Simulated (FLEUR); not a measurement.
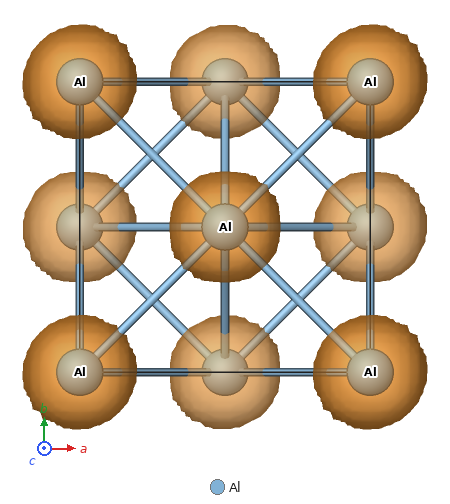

Figure. Al. Isosurface of the total electron density at 0.3 e/Å³ (orange), seen along the c axis. Sticks mark near contacts.

Space group Fm-3m.

All numbers below come from Kohn-Sham DFT of a periodic cell, RPBE, all-electron in FLEUR MaX-R8.1 (later development tree).

What does this surface tell about the bonding?

At this value the density breaks into separate islands. It bridges none of the near contacts. It is pinched off along the shortest Al–Al (2.86 Å) contacts. On the grid the lowest density along these lines, outside the cores, is 0.2 e/Å³ (Al–Al, 2.86 Å).

Timing: the RPBE band structure behind this took 8.8 s of wall time on one thread of Arm Neoverse V1. Command: `inpgen -f crystal.txt -profile fastHighL; fleur_MPI; fleur_MPI (bands)`. The host was shared, so the time is rough.
